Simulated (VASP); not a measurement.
# Single-point calculation of Ru (part 2 of 2)

Continued. System: Ru (P6₃/mmc, 8 atoms in the cell). Method: Kohn-Sham DFT of a periodic cell, PBEsol, VASP PAW PBE potentials, recommended, no spin polarisation (VASP 6.6.1); cutoff 280 eV, 4×4×5 k-mesh, methfessel-paxton of 0.1 eV. The structure derives from an entry of the Crystallography Open Database. It belongs to a series of runs on one base structure; here: grid = ENCUT=280 dk=0.35 cell=2x2x1 ISMEAR=1 SIGMA=0.1 LREAL=Auto EDIFF=1e-06. The settings are looser than a standard set-up, so the numbers are not reference values.

Geometry of the input (Å; fractional positions):
```
5.4116  0.0000  0.0000
-2.7058  4.6866  0.0000
0.0000  0.0000  4.2819
Ru 0.3333  0.1667  0.7500
Ru 0.3333  0.6667  0.7500
Ru 0.8333  0.1667  0.7500
Ru 0.8333  0.6667  0.7500
Ru 0.1667  0.3333  0.2500
Ru 0.1667  0.8333  0.2500
Ru 0.6667  0.3333  0.2500
Ru 0.6667  0.8333  0.2500
```

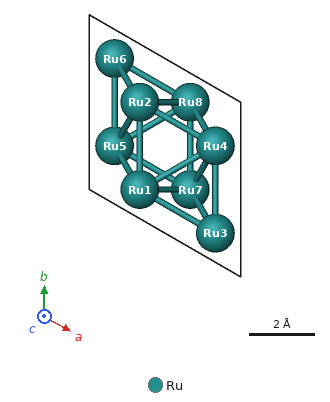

The input geometry (ball-and-stick view of the cell of the calculation, along the c axis; atoms are numbered from 1 in the order of the input).

**Parts of OUTCAR, continued**
```
 k-point     3 :       0.5000    0.0000    0.0000
  band No.  band energies     occupation
      1     -30.7066      2.00000
      2     -30.7066      2.00000
      3     -30.5466      2.00000
      4     -30.5466      2.00000
      5     -30.4636      2.00000
      6     -30.4636      2.00000
      7     -30.4200      2.00000
      8     -30.4200      2.00000
      9     -30.3296      2.00000
     10     -30.3296      2.00000
     11     -30.2402      2.00000
     12     -30.2402      2.00000
     13     -30.1606      2.00000
     14     -30.1606      2.00000
     15     -30.0733      2.00000
     16     -30.0733      2.00000
     17     -30.0691      2.00000
     18     -30.0691      2.00000
     19     -30.0381      2.00000
     20     -30.0381      2.00000
     21     -29.8482      2.00000
     22     -29.8482      2.00000
     23     -29.8371      2.00000
     24     -29.8371      2.00000
     25       6.4678      2.00000
     26       6.4678      2.00000
     27       7.3410      2.00000
     28       7.3410      2.00000
     29       7.3860      2.00000
     30       7.3860      2.00000
     31       7.9218      2.00000
     32       7.9218      2.00000
     33       8.1755      2.00000
     34       8.1755      2.00000
     35       8.8149      2.00000
     36       8.8149      2.00000
     37       8.8776      2.00000
     38       8.8776      2.00000
     39       9.1009      2.00000
     40       9.1009      2.00000
     41       9.5349      2.00000
     42       9.5349      2.00000
     43      10.3028      2.00000
     44      10.3028      2.00000
     45      10.3654      2.00000
     46      10.3654      2.00000
     47      10.5480      2.00000
     48      10.5480      2.00000
     49      11.0829      2.00000
     50      11.0829      2.00000
     51      11.1671      2.00000
     52      11.1671      2.00000
     53      11.8392      2.00000
     54      11.8392      2.00000
     55      12.0682      2.00000
     56      12.0682      2.00000
     57      12.3698      2.00003
     58      12.3698      2.00003
     59      12.7928     -0.02340
     60      12.7928     -0.02340
     61      14.2326     -0.00000
     62      14.2343     -0.00000
     63      14.2640     -0.00000
     64      14.2730     -0.00000

 k-point     4 :       0.2500    0.2500    0.0000
  band No.  band energies     occupation
      1     -30.7512      2.00000
      2     -30.5955      2.00000
      3     -30.5851      2.00000
      4     -30.5851      2.00000
      5     -30.4607      2.00000
      6     -30.4607      2.00000
      7     -30.4094      2.00000
      8     -30.3656      2.00000
      9     -30.3528      2.00000
     10     -30.3528      2.00000
     11     -30.2971      2.00000
     12     -30.2157      2.00000
     13     -30.1524      2.00000
     14     -30.1409      2.00000
     15     -30.1390      2.00000
     16     -30.1252      2.00000
     17     -30.1252      2.00000
     18     -29.9930      2.00000
     19     -29.9216      2.00000
     20     -29.9216      2.00000
     21     -29.9214      2.00000
     22     -29.9214      2.00000
     23     -29.8486      2.00000
     24     -29.8235      2.00000
     25       6.1676      2.00000
     26       7.1248      2.00000
     27       7.3437      2.00000
     28       7.3437      2.00000
     29       7.4720      2.00000
     30       7.5461      2.00000
     31       7.5461      2.00000
     32       7.9381      2.00000
     33       8.0576      2.00000
     34       8.0576      2.00000
     35       8.2325      2.00000
     36       8.7805      2.00000
     37       8.9036      2.00000
     38       8.9036      2.00000
     39       9.2996      2.00000
     40       9.4297      2.00000
     41       9.6514      2.00000
     42       9.7906      2.00000
     43       9.7906      2.00000
     44      10.1360      2.00000
     45      10.2781      2.00000
     46      10.3302      2.00000
     47      10.5367      2.00000
     48      10.5367      2.00000
     49      11.0123      2.00000
     50      11.0123      2.00000
     51      11.3322      2.00000
     52      11.4859      2.00000
     53      11.4974      2.00000
     54      11.5673      2.00000
     55      12.2681      2.00000
     56      12.2896      2.00000
     57      12.2896      2.00000
     58      13.1478     -0.00000
     59      13.1478     -0.00000
     60      13.5809     -0.00000
     61      14.0493     -0.00000
     62      14.1243     -0.00000
     63      14.1267     -0.00000
     64      14.2163     -0.00000

 k-point     5 :       0.0000    0.0000    0.2000
  band No.  band energies     occupation
      1     -30.7971      2.00000
      2     -30.7757      2.00000
      3     -30.7757      2.00000
      4     -30.7757      2.00000
      5     -30.6016      2.00000
      6     -30.6016      2.00000
      7     -30.6016      2.00000
      8     -30.2891      2.00000
      9     -30.2891      2.00000
     10     -30.2891      2.00000
     11     -30.1589      2.00000
     12     -30.1589      2.00000
     13     -30.1589      2.00000
     14     -30.0046      2.00000
     15     -30.0046      2.00000
     16     -30.0046      2.00000
     17     -29.9355      2.00000
     18     -29.9355      2.00000
     19     -29.9283      2.00000
     20     -29.9283      2.00000
     21     -29.9283      2.00000
     22     -29.8644      2.00000
     23     -29.7967      2.00000
     24     -29.7967      2.00000
     25       5.0608      2.00000
     26       6.4808      2.00000
     27       6.4808      2.00000
     28       6.4808      2.00000
     29       6.6018      2.00000
     30       6.7259      2.00000
     31       6.7259      2.00000
     32       6.7259      2.00000
     33       8.2850      2.00000
     34       8.2850      2.00000
     35       8.2850      2.00000
     36       8.8928      2.00000
     37       8.8928      2.00000
     38       8.8928      2.00000
     39       9.9152      2.00000
     40       9.9152      2.00000
     41      10.0169      2.00000
     42      10.0169      2.00000
     43      10.0169      2.00000
     44      10.0690      2.00000
     45      10.5494      2.00000
     46      10.5494      2.00000
     47      11.1813      2.00000
     48      11.1813      2.00000
     49      11.1813      2.00000
     50      11.8504      2.00000
     51      11.8504      2.00000
     52      12.6399      1.86359
     53      12.9031     -0.01573
     54      12.9031     -0.01573
     55      12.9031     -0.01573
     56      13.8052     -0.00000
     57      13.8052     -0.00000
     58      13.8053     -0.00000
     59      13.8988     -0.00000
     60      13.8991     -0.00000
     61      14.3202     -0.00000
     62      14.3211     -0.00000
     63      14.3275     -0.00000
     64      14.5408     -0.00000

 k-point     6 :       0.2500    0.0000    0.2000
  band No.  band energies     occupation
      1     -30.7585      2.00000
      2     -30.7176      2.00000
      3     -30.7176      2.00000
      4     -30.7038      2.00000
      5     -30.5596      2.00000
      6     -30.5596      2.00000
      7     -30.5074      2.00000
      8     -30.3311      2.00000
      9     -30.3166      2.00000
     10     -30.3166      2.00000
     11     -30.1800      2.00000
     12     -30.1800      2.00000
     13     -30.1277      2.00000
     14     -30.0399      2.00000
     15     -30.0373      2.00000
     16     -30.0373      2.00000
     17     -29.9741      2.00000
     18     -29.9704      2.00000
     19     -29.9540      2.00000
     20     -29.9540      2.00000
     21     -29.9488      2.00000
     22     -29.9078      2.00000
     23     -29.8158      2.00000
     24     -29.8143      2.00000
     25       5.5872      2.00000
     26       6.6530      2.00000
     27       6.7951      2.00000
     28       6.7951      2.00000
     29       7.0447      2.00000
     30       7.0729      2.00000
     31       7.2391      2.00000
     32       7.2391      2.00000
     33       8.4300      2.00000
     34       8.4557      2.00000
     35       8.4557      2.00000
     36       8.8214      2.00000
     37       8.8214      2.00000
     38       8.9087      2.00000
     39       9.4691      2.00000
     40       9.7168      2.00000
     41       9.7168      2.00000
     42       9.9437      2.00000
     43      10.1064      2.00000
     44      10.1658      2.00000
     45      10.2551      2.00000
     46      10.7701      2.00000
     47      10.9395      2.00000
     48      11.2139      2.00000
     49      11.2139      2.00000
     50      11.3417      2.00000
     51      11.6717      2.00000
     52      11.6717      2.00000
     53      11.7055      2.00000
     54      12.0123      2.00000
     55      12.1449      2.00000
     56      13.3537     -0.00000
     57      13.4448     -0.00000
     58      13.4448     -0.00000
     59      13.4917     -0.00000
     60      13.8447     -0.00000
     61      13.8448     -0.00000
     62      13.9571     -0.00000
     63      14.0243     -0.00000
     64      14.4241     -0.00000

 [... further k-points ...]

------------------------ aborting loop because EDIFF is reached ----------------------------------------

  FORCE on cell =-STRESS in cart. coord.  units (eV):
  Direction    XX          YY          ZZ          XY          YZ          ZX
  --------------------------------------------------------------------------------------
  -------------------------------------------------------------------------------------
  Total       -4.7199854     -4.7199854     -5.6441416      0.0000000      0.0000000      0.0000000
  in kB      -69.6358231    -69.6358231    -83.2702667      0.0000000      0.0000000      0.0000000
  external PRESSURE =     -74.1806376 kB  Pullay stress =       0.0000000 kB

 VOLUME and BASIS-vectors are now :
 -----------------------------------------------------------------------------
  energy-cutoff  :      280.00
  volume of cell :      108.60
      direct lattice vectors                 reciprocal lattice vectors
     5.411600000  0.000000000  0.000000000     0.184788233  0.106687536  0.000000000
    -2.705800000  4.686583075  0.000000000     0.000000000  0.213375072  0.000000000
     0.000000000  0.000000000  4.281900000     0.000000000  0.000000000  0.233541185

 POSITION                                       TOTAL-FORCE (eV/Angst)
 -----------------------------------------------------------------------------------
      1.35290      0.78110      3.21143         0.000000     -0.000000      0.000000
      0.00000      3.12439      3.21143         0.000000     -0.000000     -0.000000
      4.05870      0.78110      3.21143         0.000000     -0.000000      0.000000
      2.70580      3.12439      3.21143        -0.000000     -0.000000     -0.000000
     -0.00000      1.56219      1.07048        -0.000000      0.000000     -0.000000
     -1.35290      3.90549      1.07048         0.000000      0.000000      0.000000
      2.70580      1.56219      1.07048         0.000000      0.000000      0.000000
      1.35290      3.90549      1.07048        -0.000000      0.000000     -0.000000
 -----------------------------------------------------------------------------------
    total drift:                                0.000001      0.000001      0.000000

  FREE ENERGIE OF THE ION-ELECTRON SYSTEM (eV)
  ---------------------------------------------------
  free  energy   TOTEN  =       -81.6069674515 eV

  energy  without entropy=      -81.6052394422  energy(sigma->0) =      -81.60639145
```

**CONTCAR**
```
Ru
   1.00000000000000
     5.4116000000000000    0.0000000000000000    0.0000000000000000
    -2.7058000000000000    4.6865830751999997    0.0000000000000000
     0.0000000000000000    0.0000000000000000    4.2819000000000003
  Ru
     8
Direct
     0.3333333333999988    0.1666666666000012    0.7500000000000000
     0.3333333333999988    0.6666666666000012    0.7500000000000000
     0.8333333332999970    0.1666666666000012    0.7500000000000000
     0.8333333332999970    0.6666666666000012    0.7500000000000000
     0.1666666666000012    0.3333333333999988    0.2500000000000000
     0.1666666666000012    0.8333333332999970    0.2500000000000000
     0.6666666666000012    0.3333333333999988    0.2500000000000000
     0.6666666666000012    0.8333333332999970    0.2500000000000000

  0.00000000E+00  0.00000000E+00  0.00000000E+00
  0.00000000E+00  0.00000000E+00  0.00000000E+00
  0.00000000E+00  0.00000000E+00  0.00000000E+00
  0.00000000E+00  0.00000000E+00  0.00000000E+00
  0.00000000E+00  0.00000000E+00  0.00000000E+00
  0.00000000E+00  0.00000000E+00  0.00000000E+00
  0.00000000E+00  0.00000000E+00  0.00000000E+00
  0.00000000E+00  0.00000000E+00  0.00000000E+00
```

The command was `mpirun -np 1 vasp_std > vasp.out`.
